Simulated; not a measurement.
# Calculations on SrCl2

**1. A change**

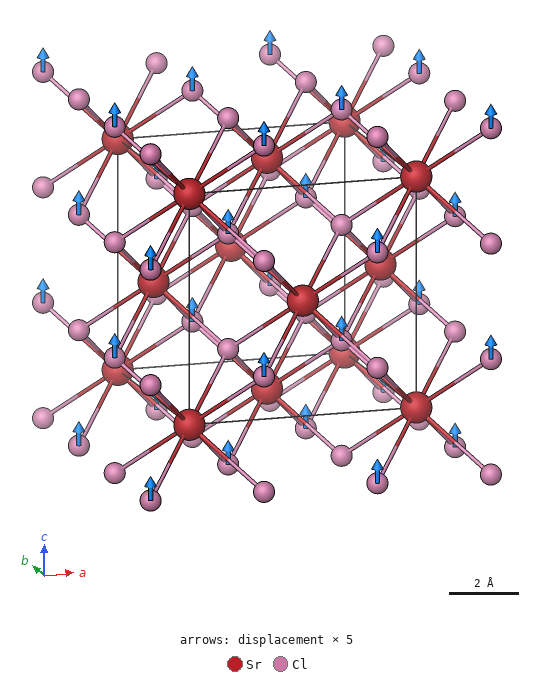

A symmetric starting cell of SrCl₂. The blue arrows show how the atoms are displaced, magnified 5 times. Style: ball-and-stick. Shown: the conventional cell (4 times the calculation's cell), slightly off an axis. Lengths and directions refer to the drawn axes.

All numbers below come from DFT PBE, scalar-relativistic, plane waves, PAW. Settings: plane-wave cutoff 420 eV; k-point mesh 6 × 6 × 6; occupations gaussian; smearing width 0.02 eV; no spin polarisation.

> Describe the change and its computed effect.

A single atom, Cl, is moved by 0.15 Å along +c. No relaxation follows. The starting cell wasn't computed here and needn't be at equilibrium, so the pressure needn't be due to the change alone. The pressure is 1.3 GPa (not all of it need come from the change, since the unchanged cell can be under pressure at this level too). The principal stresses (compression positive) are 1.9 GPa along [1 1 0], 1.4 GPa along c, 0.5 GPa along [1 −1 0]. The largest force is 0.42 eV/Å, on a Cl atom. The forces mostly point back along the displacements (cosine −0.82). Among the bonded contacts that change: Cl–Sr 3.019 → 2.934 to 3.108 Å. The space group (tolerance 0.01 Å) goes from Fm-3m (No. 225) to Imm2 (No. 44).

**2. A change**

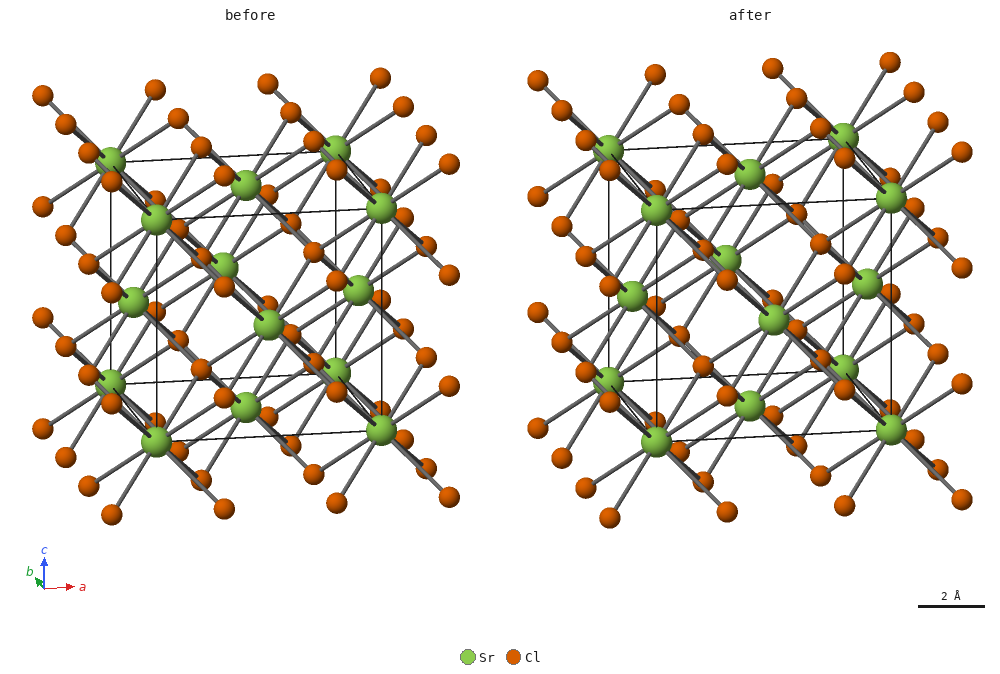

Left: a symmetric starting cell of SrCl₂. Right: the same structure after one change, at the same scale. Style: ball-and-stick. Shown: the conventional cell (4 times the calculation's cell), slightly off an axis. Lengths and directions refer to the drawn axes.

The calculation used DFT LDA, scalar-relativistic, plane waves, PAW. Set-up: plane-wave cutoff 420 eV; k-point mesh 6 × 6 × 6; occupations gaussian; smearing width 0.02 eV; no spin polarisation.

> Which change leads from the left to the right?

All lengths are scaled by +4.3 % (volume +13.6 %), the atoms keeping their fractional coordinates. No relaxation follows. The starting cell wasn't computed here and needn't be at equilibrium, so the pressure needn't be due to the change alone.

> And its effect?

The pressure is −5.6 GPa (not all of it need come from the change, since the unchanged cell can be under pressure at this level too). All forces vanish by symmetry. Some distances before and after: Cl–Sr 3.019 → 3.149 Å. The space group stays Fm-3m (No. 225).

**3. Distortion**

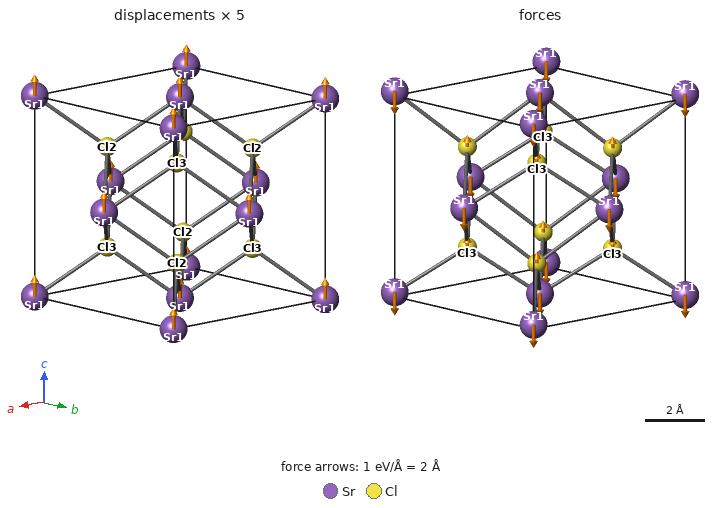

Left: a symmetric starting cell of SrCl2, with orange arrows for the displacements applied to it. Right: the displaced structure with the computed forces. The picture is a ball-and-stick view of the conventional cell (4 times the calculation's cell), seen from a free direction. Lengths and directions refer to the drawn axes.

Method: DFT PBE, scalar-relativistic, plane waves, PAW. Settings: plane-wave cutoff 420 eV; k-point mesh 6 × 6 × 6; occupations gaussian; smearing width 0.02 eV; no spin polarisation.

Question: How do the forces relate to the distortion?

Answer: A single atom, Sr1, is moved by 0.15 Å along +c. No relaxation follows. The starting cell wasn't computed here and needn't be at equilibrium, so the pressure needn't be due to the change alone. The pressure is 1.4 GPa (not all of it need come from the change, since the unchanged cell can be under pressure at this level too). The largest force is 0.41 eV/Å, on Sr1, along −c. The forces mostly point back along the displacements (cosine −0.82). Among the bonded contacts that change: Cl–Sr 3.019 → 2.934 to 3.108 Å. The space group (tolerance 0.01 Å) goes from Fm-3m (No. 225) to I4mm (No. 107).

**4. Distortion**

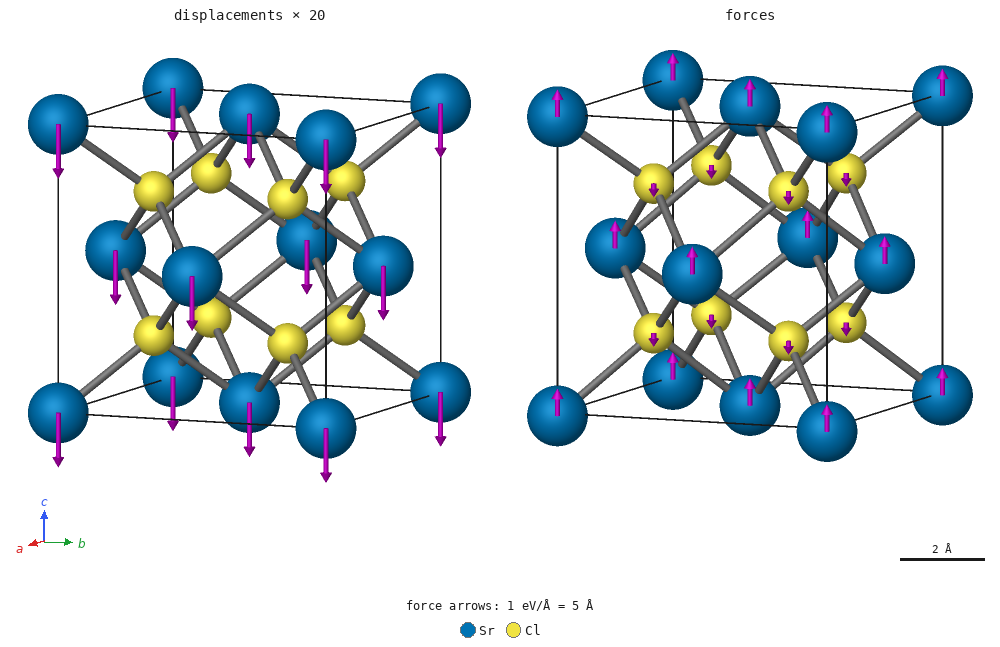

Left: a symmetric starting cell of SrCl₂, with purple arrows for the displacements applied to it (without the part that the change of the cell carries along). Right: the displaced structure with the computed forces. Besides, the cell is strained by +3.7 % along c and +0.7 % across it (volume +5.1 %). The picture is a ball-and-stick view of the conventional cell (4 times the calculation's cell), seen slightly off an axis. Lengths and directions refer to the drawn axes.

Level of theory: DFT PBE, scalar-relativistic, plane waves, PAW. Settings: plane-wave cutoff 420 eV; k-point mesh 6 × 6 × 6; occupations gaussian; smearing width 0.02 eV; no spin polarisation.

> Where do the forces point?

A single atom, Sr, is moved by 0.07 Å along −c. No relaxation follows. The starting cell wasn't computed here and needn't be at equilibrium, so the pressure needn't be due to the change alone. The pressure is −0.6 GPa (not all of it need come from the change, since the unchanged cell can be under pressure at this level too). The principal stresses (compression positive) are −1.5 GPa along c and −0.1 GPa across it. The largest force is 0.13 eV/Å, on the Sr atom, along +c. The forces mostly point back along the displacements (cosine −0.82). Near-neighbour distances before and after: Cl–Sr 3.019 → 3.031 to 3.109 Å. The space group (tolerance 0.01 Å) goes from Fm-3m (No. 225) to I4mm (No. 107).

Wall-clock times with 3 atoms in the input: LDA single point, 6.2 s; PBE single point (3 runs), 13 to 17 s each. They ran on one thread (processor not recorded). Launch command: `dft run input.yaml --threads 1 --pin off --max-ram 1331MiB --backend cpu --events-out ev --progress --plain --runs-dir out`. This isn't a like-for-like benchmark. The program was a development build.
